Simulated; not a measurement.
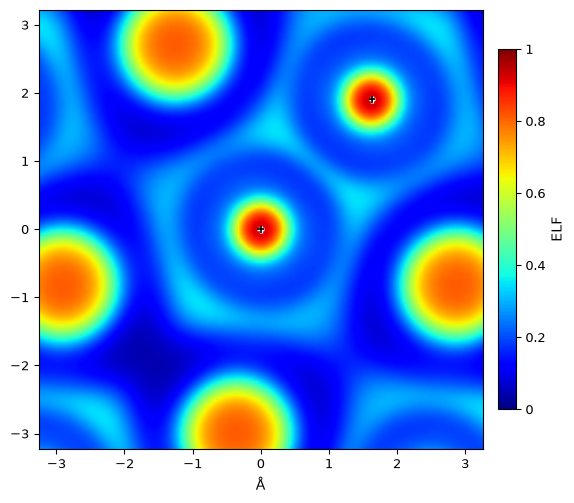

The ELF on a plane through atoms (crosses mark nuclei in the plane).

These are results of an electronic-structure code, DFT PBE, scalar-relativistic, plane waves, PAW, not measurements.

Candidates:
A. Gd₂InNi₂, a = 3.92 Å, b = 14.33 Å, c = 3.76 Å, α = 90.00°, β = 90.00°, γ = 90.00°. Space group Cmmm; a structure from a database of computed crystals, not necessarily the ambient phase; spin-polarised.
B. LaCu₂, a = 5.82 Å, b = 5.82 Å, c = 5.82 Å, α = 136.53°, β = 96.91°, γ = 98.86°. Space group Cmmm; computed without spin polarisation.
C. YbGe₂Pd₂, a = 4.31 Å, b = 4.31 Å, c = 10.20 Å, α = 90.00°, β = 90.00°, γ = 90.00°. Space group I4/mmm; a generated structure, not necessarily the stable one; computed without spin polarisation; no Hubbard U on the f states and no spin–orbit coupling.

### Which system is this?

Candidate B: LaCu₂ on the (001) plane of the calculation cell, which holds Cu. Cu–Cu (2.51 Å): the ELF is about 0.25 at the midpoint: no localised pair shows between them.

Time and hardware: 3 timed runs behind this (PBE cell relaxation; inputs of 5 to 6 atoms) needed 13 s to 1.9 min of wall time each, on 8 threads of Arm Neoverse V1 or Arm Neoverse V2. The hosts were shared, so the times are rough. The program was a development build.
